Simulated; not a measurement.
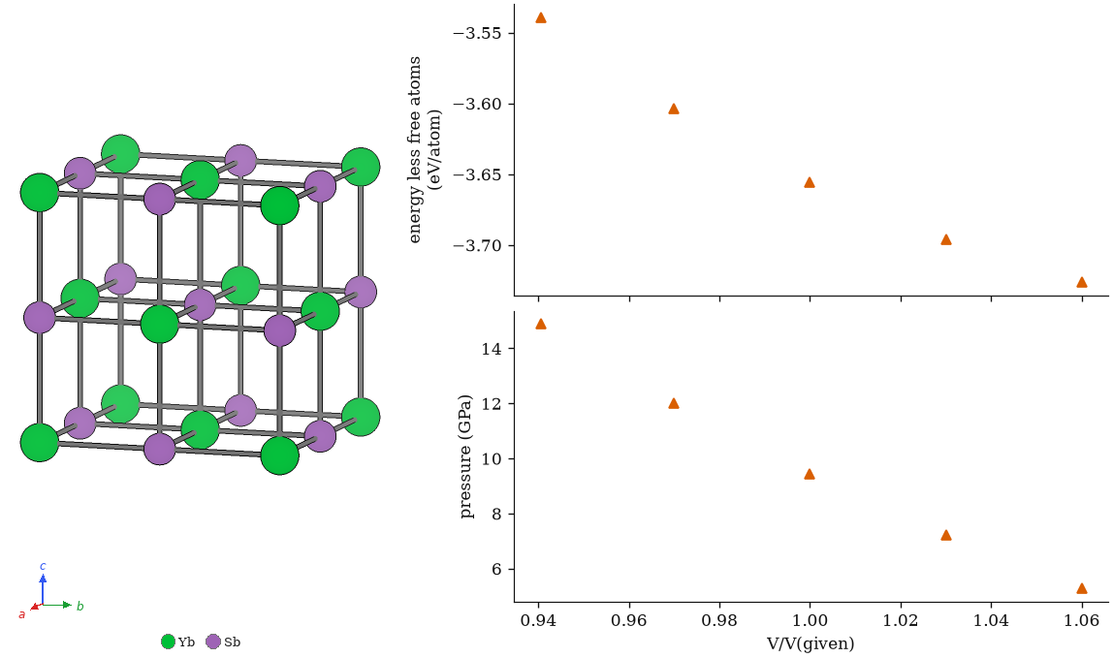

Caption: Energy less free atoms and pressure against V/V(given) for YbSb, space group Fm-3m (No. 225). The conventional cell is drawn beside the plot.

V(given) is 25.96 Å³/atom.

The energy less free atoms falls from −3.5394 eV/atom at V/V(given) 0.941 to −3.7261 eV/atom at 1.060. The pressure falls from 14.879 GPa at V/V(given) 0.941 to 5.270 GPa at 1.060.

How it was computed, with an electronic-structure code: periodic Kohn-Sham DFT of a crystal at fixed atoms, scaled to the stated factor times the given cell; pressure positive in compression, energy less spherical unpolarised free atoms. Level: PBE.

```tsv
setting	value
method	all-electron LAPW
relativity	scalar
k mesh	10×10×10
occupations	Fermi–Dirac
smearing width	0.08 eV
basis error target	1 (meV/atom)
nucleus	Gaussian
```

Starting cell:
```yaml
crystal:
  lattice:
    - [0.00000, 2.96100, 2.96100]
    - [2.96100, 0.00000, 2.96100]
    - [2.96100, 2.96100, 0.00000]
  atoms:
    - { symbol: Yb, position: [0.00000, 0.00000, 0.00000] }
    - { symbol: Sb, position: [0.50000, 0.50000, 0.50000] }
```

Caveats: no spin-orbit coupling on heavy atoms; open f shell, the state may not be the lowest; the volumes run don't bracket the minimum of the energy, so any equilibrium value is extrapolated.

Run times: 5 timed runs behind this (inputs of 2 atoms) took 30 to 47 s of wall time each (median 31 s), on one thread (processor not recorded). The program was a development build.
